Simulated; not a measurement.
Single-point calculation, with input and output: HfC47 (part 2 of 2)

The same run, continued: HfC47 (defect cell, 48 atoms in the cell); DFT PBE, scalar-relativistic, plane waves, PAW, spin-polarised; cutoff 420 eV, 2×2×2 k-mesh, Gaussian smearing of 0.05 eV, collinear spins. The structure derives from an entry of the Crystallography Open Database.

Output, continued
```
--- Forces (eV/Å), atoms counted from 1 ---
  atom   1  Hf    -0.02461040     0.01863271    -0.02929445
  atom   2  C     -0.01252685     0.00226374     0.02268716
  atom   3  C     -0.01202908    -0.01401903    -0.01392275
  atom   4  C      0.00475539    -0.00260082     0.00862412
  atom   5  C     -0.01298120     0.00300560     0.01796084
  atom   6  C      0.00378176    -0.00302090     0.01129712
  atom   7  C      0.01596313     0.00183297    -0.00674889
  atom   8  C      0.00455142    -0.01143855    -0.02368961
  atom   9  C      0.01579032     0.00822400     0.00716974
  atom  10  C      0.00249026    -0.01173333     0.03103875
  atom  11  C     -0.00908834    -0.01018021     0.01353581
  atom  12  C     -0.00252363     0.01325898    -0.04931345
  atom  13  C      0.01276389     0.00191182     0.00866129
  atom  14  C      0.01030362     0.00961644     0.00165249
  atom  15  C     -0.01944479     0.01066233    -0.00824795
  atom  16  C     -0.00274055     0.00512582     0.01396459
  atom  17  C     -0.00136518     0.01147680    -0.00335255
  atom  18  C      0.00310480     0.00059844    -0.00013899
  atom  19  C      0.00138987    -0.00076373    -0.01304212
  atom  20  C     -0.01177833     0.00208832    -0.01717881
  atom  21  C     -0.02459269    -0.01135461    -0.02668638
  atom  22  C      0.00606590    -0.00288903     0.00317162
  atom  23  C      0.01468295     0.00422471     0.01428809
  atom  24  C      0.01237746     0.01149497    -0.04103961
  atom  25  C      0.02781154     0.01477926     0.01745663
  atom  26  C      0.01781964    -0.00833440    -0.00092865
  atom  27  C      0.00182464    -0.01838839    -0.01048453
  atom  28  C      0.00941280     0.00210227    -0.00550006
  atom  29  C      0.01547071     0.00210307     0.00785414
  atom  30  C     -0.01233805     0.00325020    -0.01602737
  atom  31  C     -0.00536682     0.00205415    -0.02065783
  atom  32  C     -0.02028032     0.00328732    -0.01310694
  atom  33  C     -0.00538506     0.00018751     0.03161716
  atom  34  C      0.00377215     0.00821306    -0.00599870
  atom  35  C      0.00345039    -0.00570691     0.00444329
  atom  36  C     -0.00670759     0.01522674     0.00808620
  atom  37  C     -0.01705830    -0.00689802     0.00309506
  atom  38  C     -0.01807548    -0.00489835     0.00317101
  atom  39  C      0.01149257    -0.02109059     0.00903484
  atom  40  C     -0.00498665    -0.00538218    -0.02021345
  atom  41  C      0.00131572    -0.00194749     0.01074237
  atom  42  C      0.00496318     0.00383540     0.01099571
  atom  43  C     -0.00147213    -0.00002098     0.01974543
  atom  44  C      0.00787110    -0.00415295     0.00222381
  atom  45  C      0.00981012    -0.00464146     0.02602148
  atom  46  C     -0.00561197    -0.00629826     0.00484511
  atom  47  C     -0.01050595    -0.00083115    -0.01963751
  atom  48  C      0.01839755    -0.00293169     0.03163535
  max |Σ_I F_I| component: 1.91e-4 eV/Å
--- Band table (eV; the first three rows and the last of 16) ---
  k-point 0 ↑: bands = ["-53.6576", "-22.7100", "-22.6262", "-22.3554", "-11.8978", "-11.4018", "-10.1034", "-9.9866", "-9.9330", "-9.8307", "-9.8174", "-9.7776", "-9.7559", "-9.7010", "-9.6657", "-9.4150", "-9.3929", "-8.0838", "-6.6383", "-6.6080", "-6.5821", "-6.3345", "-6.3087", "-5.9156", "-5.5629", "-5.5555", "-5.5487", "-5.1551", "-5.1174", "-5.0645", "-4.9407", "-4.9173", "-4.9019", "-4.8869", "-4.7171", "-4.3594", "-4.3258", "-3.6998", "-3.6860", "-3.5675", "-3.5528", "-3.5288", "-3.5159", "-3.5002", "-2.8542", "-2.8312", "-2.3014", "-2.1939", "-1.4145", "-0.7537", "-0.1518", "-0.1510", "-0.1252", "-0.0630", "-0.0571", "-0.0231", "0.0530", "0.0671", "0.0944", "0.5111", "0.5171", "1.0928", "1.1740", "1.1831", "1.2237", "1.2882", "1.2976", "1.3033", "1.3158", "1.3316", "1.3390", "1.3616", "1.3745", "1.3812", "1.4187", "1.4534", "1.5153", "1.5401", "1.5955", "1.6605", "1.9965", "2.1246", "2.2354", "2.2881", "2.5942", "2.6141", "2.6951", "3.0318", "3.2829", "3.6877", "3.9922", "4.0498", "4.6387", "4.6675", "4.7994", "4.9224", "5.1209", "5.2581", "5.3350", "5.6768", "6.0203", "6.4711", "6.6209", "6.9875", "7.2751", "7.4993", "7.5233", "8.0456", "8.1509", "8.3929", "8.8434", "9.0849", "9.1902", "9.2387", "9.7159", "10.0140", "10.3934", "11.0179", "11.2620", "11.9096", "12.8832", "13.0113", "13.0995", "13.5494", "13.8245", "13.8925", "13.9525", "14.0417", "14.0683", "14.1617", "14.2738", "14.3427", "14.4048", "14.6243", "14.7760", "14.9038", "14.9546", "14.9687", "15.4280", "15.5457", "15.6735", "15.7812", "15.9296", "15.9543", "16.1351", "16.3406", "16.4630", "16.5824", "16.7955", "17.0006", "17.0318", "17.1148", "17.2901", "17.4118", "17.5717", "17.6052"]
  k-point 1 ↑: bands = ["-53.6576", "-22.7100", "-22.6262", "-22.3554", "-11.4803", "-11.3472", "-11.0488", "-10.8249", "-10.3622", "-10.3516", "-10.0544", "-9.6343", "-8.5199", "-8.5093", "-8.4439", "-8.4253", "-8.2736", "-8.1283", "-8.0655", "-7.7734", "-7.5497", "-7.5165", "-7.0227", "-6.5174", "-6.2268", "-6.1449", "-5.9648", "-5.2369", "-5.0908", "-4.9421", "-4.7704", "-3.8492", "-3.7070", "-3.6902", "-3.6062", "-3.5785", "-3.5564", "-3.5204", "-3.4966", "-3.0091", "-3.0039", "-2.9377", "-2.9230", "-2.8123", "-2.8076", "-2.7777", "-2.7023", "-2.6925", "-2.4852", "-1.9023", "-1.2623", "-1.2589", "-0.9305", "-0.8425", "-0.5865", "-0.4881", "-0.4273", "-0.2744", "-0.0995", "0.1917", "0.2459", "0.2529", "0.3140", "0.6746", "1.0634", "1.0770", "1.1506", "1.1661", "1.1803", "1.3064", "1.4981", "1.5701", "1.6578", "1.7537", "1.7965", "2.1023", "2.3232", "2.5965", "2.6555", "2.6640", "2.8259", "2.9406", "2.9711", "2.9985", "3.0370", "3.4828", "3.5387", "3.5699", "3.6557", "3.6973", "3.7489", "3.8328", "4.0063", "4.1889", "4.2137", "4.3214", "4.3746", "4.8002", "5.1327", "5.4189", "5.4920", "5.6135", "6.0155", "6.3134", "6.5402", "6.8434", "7.4138", "8.7376", "8.9824", "9.4583", "9.6814", "9.7404", "10.1843", "10.4663", "10.6567", "10.8300", "10.9692", "11.2306", "11.2705", "11.3180", "11.3842", "11.5917", "11.6989", "12.0049", "12.2721", "12.7328", "13.1713", "13.6384", "14.1372", "14.2470", "14.7801", "14.8539", "15.0065", "15.4646", "15.4937", "15.7055", "15.7535", "15.8639", "15.8954", "15.9420", "15.9852", "16.0601", "16.1942", "16.2171", "16.3312", "16.4362", "16.4500", "16.5377", "16.6207", "16.9089", "16.9218", "17.0716", "17.1523", "17.2064", "17.2666", "17.3677"]
  k-point 2 ↑: bands = ["-53.6576", "-22.7100", "-22.6262", "-22.3554", "-11.4709", "-11.2936", "-11.0986", "-10.8423", "-10.4013", "-10.3469", "-10.0321", "-9.6251", "-8.5388", "-8.5223", "-8.4521", "-8.4297", "-8.2440", "-8.1164", "-8.0579", "-7.7531", "-7.5519", "-7.5219", "-7.0227", "-6.5132", "-6.2591", "-6.0985", "-5.9905", "-5.2376", "-5.0726", "-4.9657", "-4.7642", "-3.8526", "-3.7070", "-3.6915", "-3.6057", "-3.5794", "-3.5559", "-3.5207", "-3.4962", "-3.0115", "-3.0025", "-2.9368", "-2.9292", "-2.8183", "-2.8128", "-2.7652", "-2.7015", "-2.6935", "-2.4811", "-1.9016", "-1.2589", "-1.2560", "-0.9303", "-0.8468", "-0.5921", "-0.4755", "-0.4157", "-0.1084", "0.1082", "0.2204", "0.2384", "0.2657", "0.3189", "0.6760", "1.0478", "1.0727", "1.1127", "1.1538", "1.1725", "1.1854", "1.2585", "1.3112", "1.4218", "1.5915", "1.7275", "2.4213", "2.5703", "2.5950", "2.6621", "2.7242", "2.8342", "2.9415", "2.9505", "2.9945", "3.0235", "3.2594", "3.3295", "3.4728", "3.5770", "3.6831", "3.7190", "3.8139", "4.2399", "4.2797", "4.4916", "4.5658", "4.6058", "4.8925", "5.1381", "5.3147", "5.5070", "5.6106", "6.0531", "6.1479", "6.4936", "6.7893", "7.5060", "8.7381", "8.9490", "9.2663", "9.7753", "9.9128", "10.2235", "10.3058", "10.4440", "10.9256", "10.9501", "11.0744", "11.1190", "11.4133", "11.6504", "11.7765", "11.9012", "12.0091", "12.7321", "12.8526", "12.9968", "13.7150", "13.9457", "14.2822", "14.6531", "14.7603", "14.8739", "14.9981", "15.3943", "15.6596", "15.6913", "15.7124", "15.8187", "15.9058", "15.9373", "16.0011", "16.1327", "16.1725", "16.2676", "16.3869", "16.4276", "16.4879", "16.5946", "16.6594", "16.9196", "17.0079", "17.0702", "17.1861", "17.2034", "17.2890"]
  k-point 7 ↓: bands = ["-53.6576", "-22.7100", "-22.6262", "-22.3554", "-11.4361", "-11.2828", "-11.1268", "-10.8735", "-10.3920", "-10.3762", "-10.0120", "-9.6094", "-8.5468", "-8.5193", "-8.4844", "-8.4578", "-8.2140", "-8.1028", "-8.0402", "-7.7402", "-7.5409", "-7.5301", "-7.0365", "-6.5143", "-6.2265", "-6.1162", "-5.9918", "-5.2398", "-5.0763", "-4.9637", "-4.7738", "-3.8519", "-3.7068", "-3.6910", "-3.6061", "-3.5803", "-3.5556", "-3.5207", "-3.4978", "-3.0135", "-3.0050", "-2.9574", "-2.9410", "-2.7991", "-2.7949", "-2.7580", "-2.7011", "-2.6933", "-2.4808", "-1.8994", "-1.2648", "-1.2592", "-0.9335", "-0.8446", "-0.5852", "-0.4836", "-0.4128", "0.1042", "0.2403", "0.2512", "0.2581", "0.3106", "0.4948", "0.6707", "0.9301", "0.9470", "0.9940", "1.0838", "1.0996", "1.1608", "1.1786", "1.1960", "1.2876", "1.3715", "1.6922", "2.5824", "2.5935", "2.6613", "2.7035", "2.7844", "2.8319", "2.9459", "2.9604", "2.9955", "3.0210", "3.1635", "3.1852", "3.3155", "3.5646", "3.5768", "3.6921", "3.8294", "4.4884", "4.6041", "4.6203", "4.8275", "4.8505", "4.8695", "5.1535", "5.2138", "5.4161", "5.7153", "5.8188", "6.0629", "6.5193", "6.7991", "7.5414", "8.6472", "9.0134", "9.1570", "9.7336", "10.0153", "10.1354", "10.1646", "10.4287", "10.9070", "10.9500", "11.0540", "11.3476", "11.4792", "11.6829", "11.8469", "11.9307", "12.1106", "12.5987", "12.8126", "13.2030", "14.0358", "14.1574", "14.3997", "14.6246", "14.6704", "14.9047", "14.9975", "15.3846", "15.5740", "15.5933", "15.6485", "15.6916", "15.7077", "15.8157", "15.8888", "15.9026", "16.0429", "16.1421", "16.2415", "16.2987", "16.3265", "16.4047", "16.4474", "16.5420", "16.5730", "16.7859", "16.8654", "16.9689", "17.0963"]
--- Löwdin populations: 48 sites ---
  site symbol       q [e]    m [muB]
     0     Hf     24.9814     0.0000
     1      C      3.9635    -0.0000
     2      C      3.9608    -0.0000
     3      C      3.9602    -0.0000
     4      C      3.9580    -0.0000
     5      C      3.9599    -0.0000
     6      C      3.9624    -0.0000
     7      C      3.9601    -0.0000
     8      C      3.9579    -0.0000
     9      C      3.9797    -0.0000
    10      C      3.9810    -0.0000
    11      C      3.9617    -0.0000
    12      C      3.9621    -0.0000
    13      C      4.0302    -0.0000
    14      C      3.9775     0.0000
    15      C      3.9629     0.0000
    16      C      3.9631     0.0000
    17      C      3.9618     0.0000
    18      C      3.9649    -0.0000
    19      C      3.9678    -0.0000
    20      C      3.9924     0.0000
    21      C      3.9613     0.0000
    22      C      3.9762     0.0000
    23      C      3.9921     0.0000
    24      C      4.1708     0.0000
    25      C      3.9878     0.0000
    26      C      4.1790     0.0000
    27      C      3.9682     0.0000
    28      C      3.9651     0.0000
    29      C      3.9822     0.0000
    30      C      3.9628     0.0000
    31      C      3.9651     0.0000
    32      C      3.9678     0.0000
    33      C      4.0185     0.0000
    34      C      3.9657     0.0000
    35      C      4.1722     0.0000
    36      C      3.9781     0.0000
    37      C      3.9958     0.0000
    38      C      3.9986    -0.0000
    39      C      3.9654    -0.0000
    40      C      3.9736    -0.0000
    41      C      3.9726    -0.0000
    42      C      3.9799    -0.0000
    43      C      3.9716    -0.0000
    44      C      3.9843     0.0000
    45      C      3.9792    -0.0000
    46      C      3.9676    -0.0000
    47      C      4.0431    -0.0000
  spilling = 0.007412 (of n_electrons = 214.000000)
--- Bader charges: 48 sites ---
  site symbol  charge [e]  shift [e]    m [muB]
     0     Hf      1.9322     0.0047     0.0000
     1      C     -0.0086     0.0013     0.0000
     2      C     -0.0165     0.0026     0.0000
     3      C     -0.0131     0.0034     0.0000
     4      C     -0.0027     0.0009     0.0000
     5      C     -0.0141     0.0024     0.0000
     6      C     -0.0069     0.0012     0.0000
     7      C     -0.0006     0.0005     0.0000
     8      C     -0.0034     0.0010     0.0000
     9      C     -0.0719     0.0048     0.0000
    10      C     -0.0742     0.0049     0.0000
    11      C     -0.0166     0.0037     0.0000
    12      C      0.0111     0.0008     0.0000
    13      C     -0.1521     0.0023     0.0000
    14      C     -0.0170     0.0004     0.0000
    15      C      0.0058     0.0002     0.0000
    16      C      0.0040     0.0000     0.0000
    17      C      0.0028     0.0001     0.0000
    18      C     -0.0002     0.0002     0.0000
    19      C      0.0035     0.0005     0.0000
    20      C     -0.0623     0.0021     0.0000
    21      C      0.0033     0.0002     0.0000
    22      C     -0.0149     0.0005     0.0000
    23      C     -0.0636     0.0021     0.0000
    24      C     -0.3659     0.0074     0.0000
    25      C     -0.0170     0.0008     0.0000
    26      C     -0.3248     0.0084     0.0000
    27      C     -0.0042     0.0002     0.0000
    28      C     -0.0063     0.0007     0.0000
    29      C     -0.0131     0.0006     0.0000
    30      C     -0.0016     0.0005     0.0000
    31      C     -0.0061     0.0007     0.0000
    32      C     -0.0035     0.0001     0.0000
    33      C     -0.0713     0.0003     0.0000
    34      C     -0.0039     0.0006     0.0000
    35      C     -0.3670     0.0075     0.0000
    36      C     -0.0119     0.0003     0.0000
    37      C     -0.0502     0.0007     0.0000
    38      C     -0.0561     0.0008     0.0000
    39      C      0.0090     0.0010     0.0000
    40      C      0.0065     0.0013     0.0000
    41      C      0.0065     0.0014     0.0000
    42      C     -0.0001     0.0012     0.0000
    43      C      0.0039     0.0009     0.0000
    44      C     -0.0164     0.0003     0.0000
    45      C      0.0015     0.0013     0.0000
    46      C      0.0117     0.0015     0.0000
    47      C     -0.1438     0.0009     0.0000
  estimated error of the sums over rays = 7.4e-4 e
```

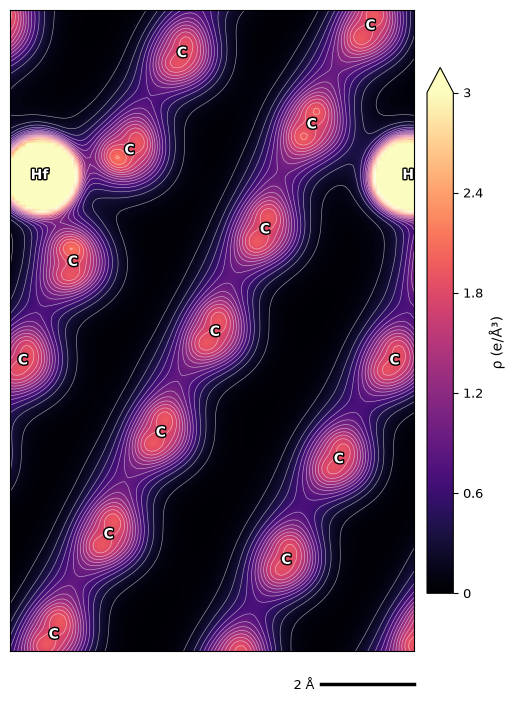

Valence charge density (pseudo) on the (101) plane of the calculation cell. The section cuts through Hf and C sites. Hf–C (2.01 Å): ρ is about 1.2 e/Å³ halfway. Away from the nuclei the density in this plane falls to 0.01 e/Å³ at its lowest. In a PAW calculation such maps are meaningful between the atoms, not at the nuclei.

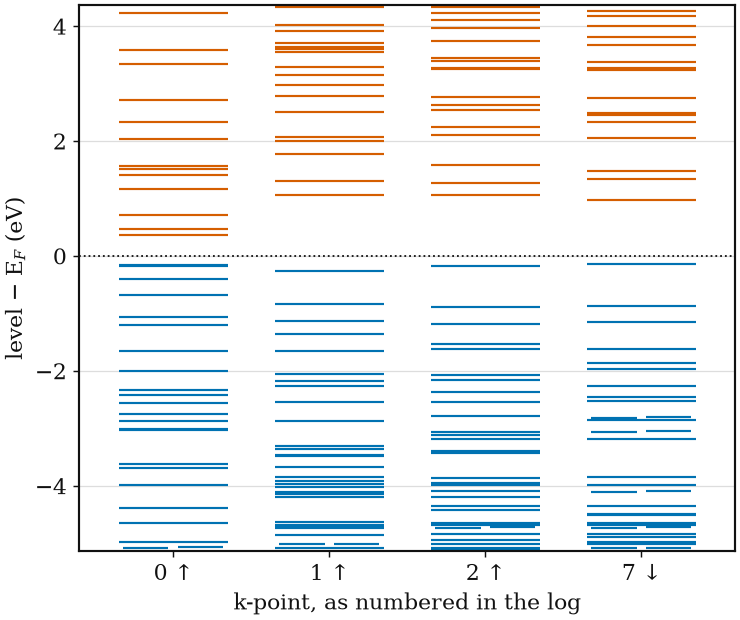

Kohn–Sham levels near the Fermi level (dotted) at the few k-points that the log prints; levels within 0.02 eV of each other stand side by side. Among these points the highest filled and lowest empty levels are 0.50 eV apart; the gap on the full mesh, 0.26 eV, has an edge at a point that isn't printed.

Summary

```json
{"quantity": "outcome", "value": "converged"}
{"quantity": "electrons treated", "value": "214"}
{"quantity": "free energy", "value": "−27509.3174 eV"}
{"quantity": "Fermi energy", "value": "7.673 eV"}
{"quantity": "gap on the k-point mesh", "value": "0.26 eV"}
{"quantity": "net moment of the cell", "value": "0.00 μB"}
{"quantity": "integrated absolute moment", "value": "0.00 μB"}
{"quantity": "largest force (length of the vector)", "value": "0.051 eV/Å"}
{"quantity": "hardware", "value": "4 threads of Arm Neoverse N1, 98 GiB of memory available, shared host"}
{"quantity": "wall time", "value": "6.1 min (CPU time 24 min)"}
{"quantity": "peak memory", "value": "2.1 GiB"}
```

Warnings of the run: starting moments were lost or changed. Spin–orbit coupling is left out, which matters for Hf.
